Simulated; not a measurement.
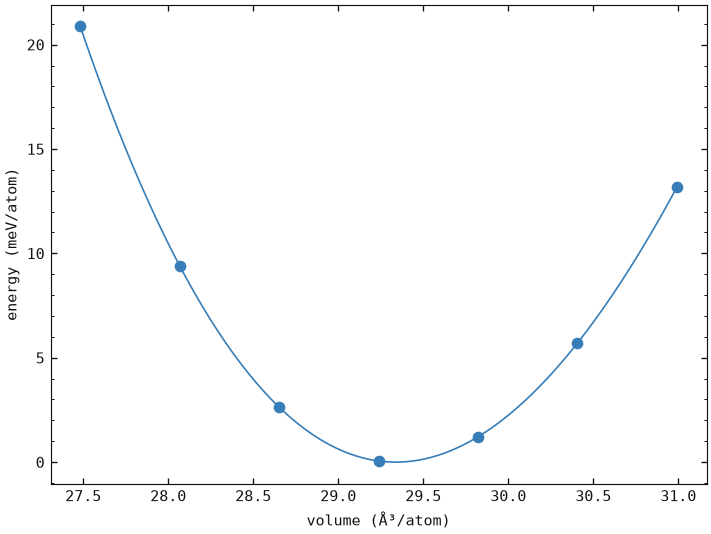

The picture above shows the energy against volume.

Method: all-electron LAPW DFT, no spin polarisation; energies at scaled volumes of the given cell, shape and fractions fixed, counted from the fit's minimum, third-order Birch-Murnaghan fit. Level: PBEsol.

Q: For which of these solids was it computed?
A. InSe, R3m (No. 160)
B. Pd, P6_3/mmc (No. 194)
C. CdS, F-43m (No. 216)

A: A, InSe: energy from 0.05 meV/atom to 20.87 meV/atom, V0 29.34 Å³/atom, B0 50.3 GPa. The others give: CdS, energy from 0.08 meV/atom to 17.43 meV/atom, V0 24.71 Å³/atom, B0 61.4 GPa; Pd, energy from 0 meV/atom to 114 meV/atom, V0 14.62 Å³/atom, B0 203 GPa.

For InSe, limits of the calculation: the atomic fractions, and in a volume scan the shape, are frozen while scaling, which makes layered, chain and framework solids too stiff.

For Pd, limits of the calculation: the fit and the printed pressures may not fully agree, or the minimum may lie near the end of the range; the atomic fractions, and in a volume scan the shape, are frozen while scaling, which makes layered, chain and framework solids too stiff.

Cost: 3 timed runs behind this (PBEsol equation of state; inputs of 2 to 4 atoms) needed 1.7 to 9.3 min of wall time each, on 1 to 2 threads of various AMD EPYC and Arm Neoverse processors. The hosts were shared, and the program was a development build.
